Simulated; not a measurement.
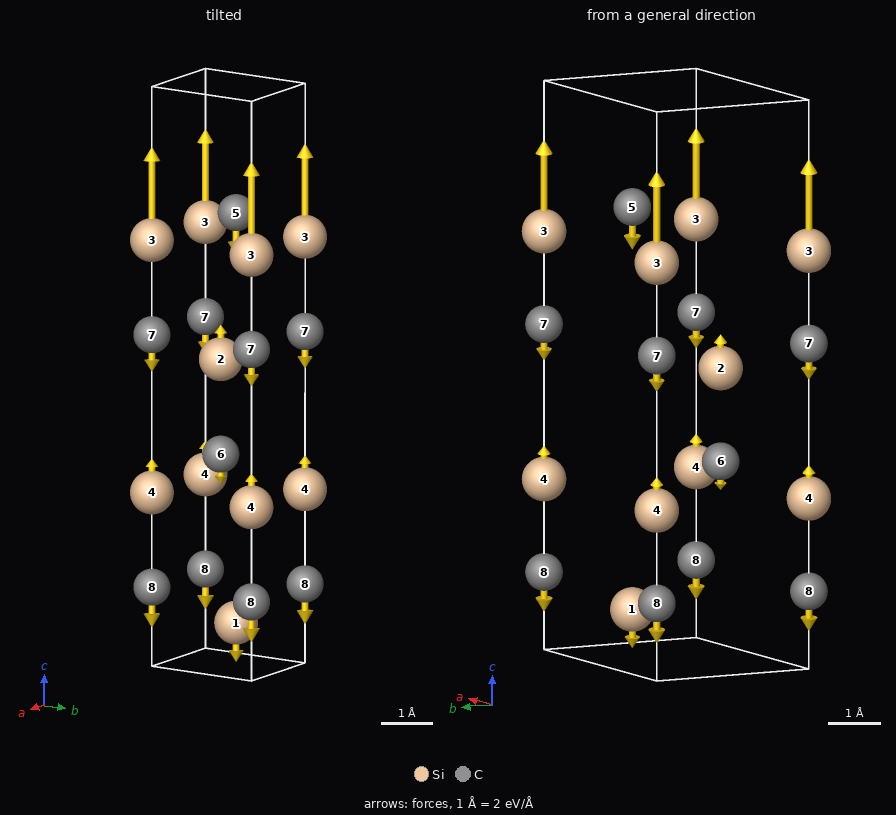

We look at a spheres-only model of the crystal slightly off an axis and from a general direction. The box is the simulation cell; atoms on or close to its faces, edges and corners are drawn wherever they repeat. The arrows are the computed forces on the atoms.

System: SiC. Level of theory and settings: DFT PBE, scalar-relativistic, plane waves, PAW, cutoff 420 eV, the zone sampled with 10×10×3 points, Gaussian smearing of 0.05 eV, no spin polarisation.

### Would an optimiser stop at this geometry?

No. The atoms still feel forces of up to about 2.9 eV/Å, far above a usual threshold of 0.01 to 0.03 eV/Å.

### Identify the atom with the maximum force.

Si3, about 2.9 eV/Å.

It goes back to a structure listed in the Materials Project. The crystal was then opened or pressed together across a cut. It was run through an electronic-structure code as a DFT input.

Time and hardware: the PBE single point behind this (8 atoms in its input) took 3.4 s of wall time on 2 threads of Arm Neoverse V2, with a peak memory of 0.34 GiB. The host was shared with other jobs. The program was a development build.
